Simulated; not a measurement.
System: Se.

The calculation's input:

```
crystal:
  lattice:
    - [5.4332461704, 3.1368861391, 1.4763752317]
    - [-5.4332461704, 3.1368861391, 1.4763752317]
    - [0.0, -6.2737722781, 1.4763752318]
  atoms:
    - { symbol: Se, position: [0.3038742148, 0.1691204367, 0.9160516074] }
    - { symbol: Se, position: [0.9160516074, 0.3038742148, 0.1691204367] }
    - { symbol: Se, position: [0.1691204367, 0.9160516074, 0.3038742148] }
    - { symbol: Se, position: [0.6961257852, 0.8308795633, 0.0839483926] }
    - { symbol: Se, position: [0.0839483926, 0.6961257852, 0.8308795633] }
    - { symbol: Se, position: [0.8308795633, 0.0839483926, 0.6961257852] }
basis:
  ecutwfc: 500
kpoints:
  mp_grid: { grid: [6, 6, 6] }
hamiltonian:
  xc: r2scan
scf:
  occupations: { method: gaussian, width: 0.02 }
output:
  forces: true
  stress: true
  eigenvalues: true
  write_density: true
  write_potential: true
  elf: true
  volumetric_format: npy
relax:
  adjacent_minimum: "off"
  f_tol: 0.02
  max_steps: 50
  cell: { stress_tol: 0.03 }
```

Run with:

```sh
dft run input.yaml --threads 2 --pin off --max-ram 5120MiB --backend cpu --events-out ev --progress --plain --runs-dir out
```

Below, planes, directions and counts refer to the conventional cell (a = 11.36 Å, b = 11.36 Å, c = 4.79 Å, α = 90.00°, β = 90.00°, γ = 120.00°).

The fields are those of the relaxed geometry.

Space group R-3.

Computed with an electronic-structure code, DFT r2SCAN, scalar-relativistic, plane waves, PAW.

What will maps of the valence pseudo-density and electron localisation function show?

Answer. Se–Se (2.37 Å): ρ is about 0.67 e/Å³ halfway; the ELF peaks at about 0.70 between the atoms.

Does the calculation give a band gap?

Answer. It is gapped, with a Kohn–Sham gap of 1.7 eV at the computed k-points, an upper bound to the gap of this method.

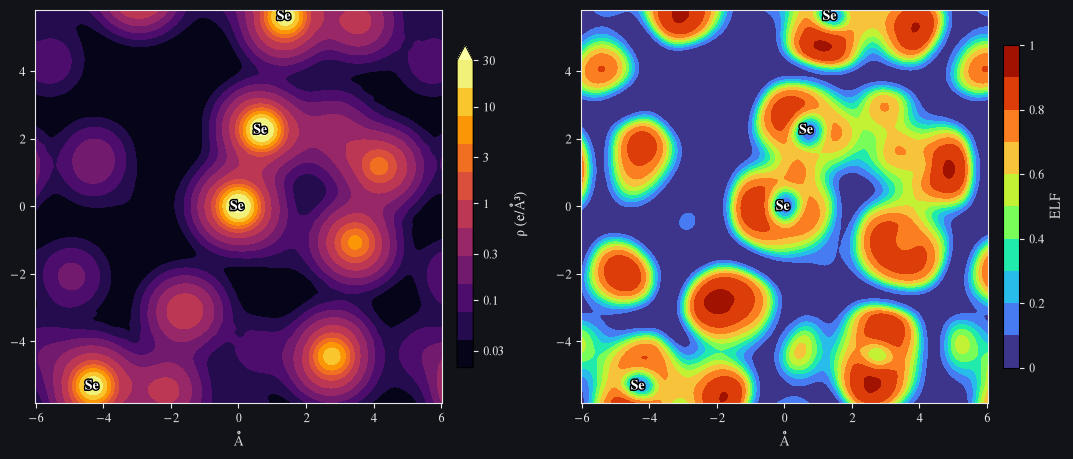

Computed valence pseudo-density and electron localisation function on the (011) plane of the conventional cell, in this order. Atoms just off the plane (Se, 0.4 Å away) can leave unmarked features too.

The density is the valence pseudo-density of a PAW calculation; it isn't the true density close to the nuclei.

Time and hardware: the r2SCAN cell relaxation behind this (6 atoms in its input) took 3.4 min (wall time) on 2 threads of Arm Neoverse V1, with a peak memory of 1.2 GiB. The host was shared with other jobs. The program was a development build.
